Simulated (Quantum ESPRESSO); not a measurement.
# Projected density-of-states run, with input and output: ZrN (part 3 of 3)

The same run, continued: ZrN (Fm-3m, 2 atoms in the cell); Kohn-Sham DFT of a periodic cell, HLE16, spin-orbit coupling, PseudoDojo 0.4 FR PBE stringent (Quantum ESPRESSO 7.5); cutoff 1142.88 eV, 7×7×7 k-mesh, fermi-dirac of 0.025 eV, non-collinear spins. The structure derives from an entry of the Crystallography Open Database.

Geometry of the input (Å; fractional positions):
```
0.0000  2.3000  2.3000
2.3000  0.0000  2.3000
2.3000  2.3000  0.0000
Zr 0.5000  0.5000  0.5000
N  0.0000  0.0000  0.0000
```

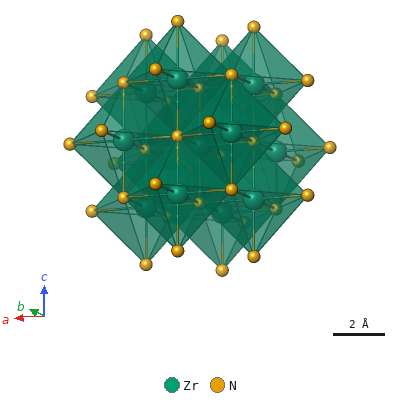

*The structure (polyhedral view of the cell 4 times as large as that of the calculation, set on its symmetry axes, seen at an oblique angle; polyhedra are completed across the faces of the cell). An atom can appear more than once, as a periodic image.*

## What the program printed, continued
```
          k =-0.6061 0.6061-0.0000 (  2133 PWs)   bands (ev):

   -36.7579 -36.7577 -15.8508 -15.8508 -14.1530 -14.1529 -13.8963 -13.8961
    -1.0609  -1.0608   9.8038   9.8038  10.0984  10.0984  10.7121  10.7121
    12.6574  12.6575  18.0904  18.0908  18.1929  18.1931  18.3036  18.3037
    19.0175  19.0176  24.1745  24.1746  24.9251  24.9253  29.2298  29.2300
    30.7724  30.7727  33.0345  33.0347

          k = 0.2020-0.0000 0.4041 (  2132 PWs)   bands (ev):

   -36.8029 -36.8027 -15.7484 -15.7483 -14.0434 -14.0433 -13.7555 -13.7553
    -0.6200  -0.6199   8.3918   8.3919   9.7011   9.7011  10.2272  10.2272
    14.0103  14.0104  17.1092  17.1095  17.2818  17.2821  17.8739  17.8741
    19.8464  19.8465  22.5236  22.5237  27.7084  27.7087  27.8845  27.8845
    31.8723  31.8726  32.8058  32.8061

          k =-0.0000 0.4041 0.2020 (  2132 PWs)   bands (ev):

   -36.8029 -36.8027 -15.7484 -15.7483 -14.0435 -14.0433 -13.7555 -13.7553
    -0.6200  -0.6199   8.3918   8.3919   9.7011   9.7011  10.2272  10.2272
    14.0102  14.0105  17.1092  17.1094  17.2818  17.2821  17.8739  17.8741
    19.8464  19.8466  22.5236  22.5237  27.7084  27.7087  27.8844  27.8845
    31.8723  31.8725  32.8059  32.8060

          k =-0.4041 0.6061-0.2020 (  2145 PWs)   bands (ev):

   -36.7752 -36.7750 -15.8251 -15.8250 -14.1426 -14.1425 -13.8249 -13.8247
    -0.4433  -0.4432   8.3298   8.3299   9.3580   9.3580   9.7027   9.7028
    15.1358  15.1360  16.6797  16.6800  17.7546  17.7550  19.0115  19.0116
    20.6636  20.6637  23.5860  23.5860  26.3306  26.3308  27.3889  27.3890
    29.8553  29.8556  34.1845  34.1848

          k = 0.6061-0.2020-0.4041 (  2145 PWs)   bands (ev):

   -36.7752 -36.7750 -15.8251 -15.8250 -14.1427 -14.1425 -13.8249 -13.8247
    -0.4433  -0.4432   8.3298   8.3299   9.3580   9.3580   9.7027   9.7028
    15.1357  15.1360  16.6797  16.6800  17.7547  17.7549  19.0115  19.0116
    20.6636  20.6637  23.5860  23.5860  26.3306  26.3308  27.3889  27.3890
    29.8553  29.8556  34.1845  34.1848

          k =-0.5051 0.7071-0.1010 (  2144 PWs)   bands (ev):

   -36.7632 -36.7630 -15.8376 -15.8376 -14.1308 -14.1307 -13.9023 -13.9020
    -0.8726  -0.8725   9.3785   9.3786   9.9272   9.9272  10.1367  10.1367
    13.5323  13.5324  17.3534  17.3537  18.2409  18.2409  18.3893  18.3896
    19.6202  19.6203  24.0689  24.0689  25.8871  25.8873  28.2985  28.2986
    30.5249  30.5252  33.0885  33.0887

          k = 0.7071-0.1010-0.5051 (  2144 PWs)   bands (ev):

   -36.7632 -36.7630 -15.8377 -15.8376 -14.1309 -14.1307 -13.9022 -13.9021
    -0.8726  -0.8725   9.3785   9.3786   9.9272   9.9272  10.1367  10.1367
    13.5322  13.5324  17.3534  17.3537  18.2408  18.2410  18.3893  18.3896
    19.6202  19.6203  24.0689  24.0689  25.8871  25.8873  28.2985  28.2985
    30.5249  30.5252  33.0885  33.0887

          k =-0.4041 0.6061-0.0000 (  2145 PWs)   bands (ev):

   -36.7600 -36.7598 -15.8436 -15.8435 -14.1350 -14.1350 -13.9338 -13.9336
    -0.6901  -0.6901   8.9789   8.9790   9.7118   9.7118   9.8165   9.8165
    14.9370  14.9372  16.1781  16.1784  18.2426  18.2430  18.7553  18.7555
    19.9849  19.9851  25.7399  25.7399  25.9962  25.9964  26.5106  26.5107
    30.5043  30.5046  33.3210  33.3215

          k = 0.6061-0.0000-0.4041 (  2145 PWs)   bands (ev):

   -36.7600 -36.7598 -15.8436 -15.8435 -14.1351 -14.1349 -13.9338 -13.9336
    -0.6901  -0.6901   8.9789   8.9790   9.7118   9.7118   9.8165   9.8165
    14.9370  14.9372  16.1781  16.1784  18.2427  18.2430  18.7553  18.7555
    19.9850  19.9851  25.7399  25.7399  25.9962  25.9964  26.5106  26.5107
    30.5043  30.5046  33.3211  33.3217

     the Fermi energy is    14.7232 ev

!    total energy              =    -128.27199769 Ry
     estimated scf accuracy    <          1.6E-10 Ry
     smearing contrib. (-TS)   =      -0.00010112 Ry
     internal energy E=F+TS    =    -128.27189656 Ry

     The total energy is F=E-TS. E is the sum of the following terms:
     one-electron contribution =      -5.81767008 Ry
     hartree contribution      =      14.45917797 Ry
     xc contribution           =     -32.73340842 Ry
     ewald contribution        =    -104.17999603 Ry

     total magnetization       =    -0.00    -0.00     0.00 Bohr mag/cell
     absolute magnetization    =     0.00 Bohr mag/cell

     convergence has been achieved in  13 iterations

     Forces acting on atoms (cartesian axes, Ry/au):

     atom    1 type  1   force =     0.00000000   -0.00000000   -0.00000000
     atom    2 type  2   force =    -0.00000000    0.00000000   -0.00000000

     Total force =     0.000000     Total SCF correction =     0.000000

     Computing stress (Cartesian axis) and pressure

          total   stress  (Ry/bohr**3)                   (kbar)     P=     -457.05
  -0.00310700  -0.00000000  -0.00000000         -457.06       -0.00       -0.00
  -0.00000000  -0.00310700   0.00000000           -0.00     -457.06        0.00
  -0.00000000  -0.00000000  -0.00310699           -0.00       -0.00     -457.05

=------------------------------------------------------------------------------=
   JOB DONE.
=------------------------------------------------------------------------------=
```

## File nscf.out
```
This program is part of the open-source Quantum ESPRESSO suite
     for quantum simulation of materials; please cite
         "P. Giannozzi et al., J. Phys.:Condens. Matter 21 395502 (2009);
         "P. Giannozzi et al., J. Phys.:Condens. Matter 29 465901 (2017);
         "P. Giannozzi et al., J. Chem. Phys. 152 154105 (2020);
          URL
     in publications or presentations arising from this work. More details at

     IMPORTANT: XC functional enforced from input :
     Exchange-correlation= XC-000I-000I-545L-000I-000I-000I
                           (   0   0   0 545   0   0   0)
     Any further DFT definition will be discarded
     Please, verify this is what you really want

     Atomic positions and unit cell read from directory:
     ./tmp/pwscf.save/

     Fixed quantization axis for GGA:     0.000000    0.000000    1.000000
     Message from routine setup:
     using ibrav=0 with symmetry is DISCOURAGED, use correct ibrav instead
     [opt_tetra]  Optimized tetrahedron method is used.

     G-vector sticks info
     --------------------
     sticks:   dense  smooth     PW     G-vecs:    dense   smooth      PW
     Sum         871     871    265                16961    16961    2837

     Using Slab Decomposition

     bravais-lattice index     =            0
     lattice parameter (alat)  =       6.1467  a.u.
     unit-cell volume          =     164.2140 (a.u.)^3
     number of atoms/cell      =            2
     number of atomic types    =            2
     number of electrons       =        17.00
     number of Kohn-Sham states=           36
     kinetic-energy cutoff     =      84.0000  Ry
     charge density cutoff     =     336.0000  Ry
     Exchange-correlation= XC-000I-000I-545L-000I-000I-000I
                           (   0   0   0 545   0   0   0)
     Noncollinear calculation with spin-orbit

     celldm(1)=   6.146696  celldm(2)=   0.000000  celldm(3)=   0.000000
     celldm(4)=   0.000000  celldm(5)=   0.000000  celldm(6)=   0.000000

     crystal axes: (cart. coord. in units of alat)
               a(1) = (   0.000000   0.707107   0.707107 )
               a(2) = (   0.707107   0.000000   0.707107 )
               a(3) = (   0.707107   0.707107   0.000000 )

     reciprocal axes: (cart. coord. in units 2 pi/alat)
               b(1) = ( -0.707107  0.707107  0.707107 )
               b(2) = (  0.707107 -0.707107  0.707107 )
               b(3) = (  0.707107  0.707107 -0.707107 )

     PseudoPot. # 1 for Zr read from file:
     Zr.upf
     Pseudo is Norm-conserving + core correction, Zval = 12.0
     Generated using ONCVPSP code by D. R. Hamann
     Using radial grid of 1622 points, 10 beta functions with:
                l(1) =   0
                l(2) =   0
                l(3) =   1
                l(4) =   1
                l(5) =   1
                l(6) =   1
                l(7) =   2
                l(8) =   2
                l(9) =   2
               l(10) =   2

     PseudoPot. # 2 for N  read from file:
     N.upf
     Pseudo is Norm-conserving + core correction, Zval =  5.0
     Generated using ONCVPSP code by D. R. Hamann
     Using radial grid of 1058 points,  6 beta functions with:
                l(1) =   0
                l(2) =   0
                l(3) =   1
                l(4) =   1
                l(5) =   1
                l(6) =   1

     atomic species   valence    mass     pseudopotential
     Zr               12.00    91.22400     Zr( 1.00)
     N                 5.00    14.00700     N ( 1.00)

     16 Sym. Ops., with inversion, found

   Cartesian axes

     site n.     atom                  positions (alat units)
         1        Zr     tau(   1) = (   0.7071068   0.7071068   0.7071068  )
         2        N      tau(   2) = (   0.0000000   0.0000000   0.0000000  )

     number of k points=   126 (tetrahedron method)

     Number of k-points >= 100: set verbosity='high' to print them.

     Dense  grid:    16961 G-vectors     FFT dimensions: (  36,  36,  36)

     WARNING: libxc functional with ID  545 depends
      on external parameters: check the user_guide of
      QE if you need to modify them or to check their
      default values.
     Generating pointlists ...
     new r_m :   0.2917 (alat units)  1.7929 (a.u.) for type    1
     new r_m :   0.2917 (alat units)  1.7929 (a.u.) for type    2

     The potential is recalculated from file :
     ./tmp/pwscf.save/charge-density

     Starting wfcs are   28 randomized atomic wfcs +    8 random wfcs

     Band Structure Calculation
     Davidson diagonalization with overlap

     ethr =  5.88E-11,  avg # of iterations = 30.3

     End of band structure calculation

     Number of k-points >= 100: set verbosity='high' to print the bands.

     the Fermi energy is    14.6053 ev
     (compare with:    14.7232 eV, computed in scf)

=------------------------------------------------------------------------------=
   JOB DONE.
=------------------------------------------------------------------------------=
```

## File projwfc.out
```
This program is part of the open-source Quantum ESPRESSO suite
     for quantum simulation of materials; please cite
         "P. Giannozzi et al., J. Phys.:Condens. Matter 21 395502 (2009);
         "P. Giannozzi et al., J. Phys.:Condens. Matter 29 465901 (2017);
         "P. Giannozzi et al., J. Chem. Phys. 152 154105 (2020);
          URL
     in publications or presentations arising from this work. More details at

     ./tmp/pwscf.save/

     WARNING: libxc functional with ID  545 depends
      on external parameters: check the user_guide of
      QE if you need to modify them or to check their
      default values.

     IMPORTANT: XC functional enforced from input :
     Exchange-correlation= XC-000I-000I-000I-545L-000I-000I
                           (   0   0   0 545   0   0   0)
     Any further DFT definition will be discarded
     Please, verify this is what you really want

     G-vector sticks info
     --------------------
     sticks:   dense  smooth     PW     G-vecs:    dense   smooth      PW
     Sum         871     871    265                16961    16961    2837

     Using Slab Decomposition

     Optimized tetrahedron method (read from file)
     [opt_tetra]  Optimized tetrahedron method is used.

     Calling projwave ....

  Problem Sizes
  natomwfc =           28
  nbnd     =           36
  nkstot   =          126
  npwx     =         2158
  nkb      =           48

     Atomic states used for projection
     (read from pseudopotential files):

     state #   1: atom   1 (Zr ), wfc  1 (l=0 j=0.5 m_j=-0.5)
     state #   2: atom   1 (Zr ), wfc  1 (l=0 j=0.5 m_j= 0.5)
     state #   3: atom   1 (Zr ), wfc  2 (l=1 j=1.5 m_j=-1.5)
     state #   4: atom   1 (Zr ), wfc  2 (l=1 j=1.5 m_j=-0.5)
     state #   5: atom   1 (Zr ), wfc  2 (l=1 j=1.5 m_j= 0.5)
     state #   6: atom   1 (Zr ), wfc  2 (l=1 j=1.5 m_j= 1.5)
     state #   7: atom   1 (Zr ), wfc  3 (l=1 j=0.5 m_j=-0.5)
     state #   8: atom   1 (Zr ), wfc  3 (l=1 j=0.5 m_j= 0.5)
     state #   9: atom   1 (Zr ), wfc  4 (l=2 j=2.5 m_j=-2.5)
     state #  10: atom   1 (Zr ), wfc  4 (l=2 j=2.5 m_j=-1.5)
     state #  11: atom   1 (Zr ), wfc  4 (l=2 j=2.5 m_j=-0.5)
     state #  12: atom   1 (Zr ), wfc  4 (l=2 j=2.5 m_j= 0.5)
     state #  13: atom   1 (Zr ), wfc  4 (l=2 j=2.5 m_j= 1.5)
     state #  14: atom   1 (Zr ), wfc  4 (l=2 j=2.5 m_j= 2.5)
     state #  15: atom   1 (Zr ), wfc  5 (l=2 j=1.5 m_j=-1.5)
     state #  16: atom   1 (Zr ), wfc  5 (l=2 j=1.5 m_j=-0.5)
     state #  17: atom   1 (Zr ), wfc  5 (l=2 j=1.5 m_j= 0.5)
     state #  18: atom   1 (Zr ), wfc  5 (l=2 j=1.5 m_j= 1.5)
     state #  19: atom   1 (Zr ), wfc  6 (l=0 j=0.5 m_j=-0.5)
     state #  20: atom   1 (Zr ), wfc  6 (l=0 j=0.5 m_j= 0.5)
     state #  21: atom   2 (N  ), wfc  1 (l=0 j=0.5 m_j=-0.5)
     state #  22: atom   2 (N  ), wfc  1 (l=0 j=0.5 m_j= 0.5)
     state #  23: atom   2 (N  ), wfc  2 (l=1 j=1.5 m_j=-1.5)
     state #  24: atom   2 (N  ), wfc  2 (l=1 j=1.5 m_j=-0.5)
     state #  25: atom   2 (N  ), wfc  2 (l=1 j=1.5 m_j= 0.5)
     state #  26: atom   2 (N  ), wfc  2 (l=1 j=1.5 m_j= 1.5)
     state #  27: atom   2 (N  ), wfc  3 (l=1 j=0.5 m_j=-0.5)
     state #  28: atom   2 (N  ), wfc  3 (l=1 j=0.5 m_j= 0.5)

[... projections at each k point ...]
Lowdin Charges:

     Atom #   1: total charge =  11.1126, s =  2.3257,
     Atom #   1: total charge =  11.1126, p =  5.9808,
     Atom #   1: total charge =  11.1126, d =  2.8062,
     Atom #   2: total charge =   5.8465, s =  1.5343,
     Atom #   2: total charge =   5.8465, p =  4.3122,
     Atom #   2: total charge =   5.8465, d =  0.0000,
     Spilling Parameter:   0.0024

=------------------------------------------------------------------------------=
   JOB DONE.
=------------------------------------------------------------------------------=
```

## Key numbers

| quantity | value |
| --- | --- |
| outcome | converged |
| space group (tolerance 0.01 Å) | Fm-3m (225) |
| electrons treated | 17 |
| free energy | −1745.2294 eV |
| Fermi energy | 14.723 eV |
| gap on the k-point mesh | none (metallic) |
| net moment of the cell | 0.00 μB |
| integrated absolute moment | 0.00 μB |
| pressure | −45.71 GPa |
| largest force (length of the vector) | under 0.001 eV/Å |
| hardware | 1 thread of Intel Xeon @ 2.80GHz (Skylake/Cascade Lake), 24 GiB of memory available, shared host |
| wall time | 5.2 min |
| peak memory | 0.34 GiB |

## Remarks

Further notes kept with the run: potentials made for another functional. Points of doubt noted for this run: coarse mesh; potentials made for another functional. The cell is under a tension of 46 GPa at this level, so it is not at its equilibrium volume.
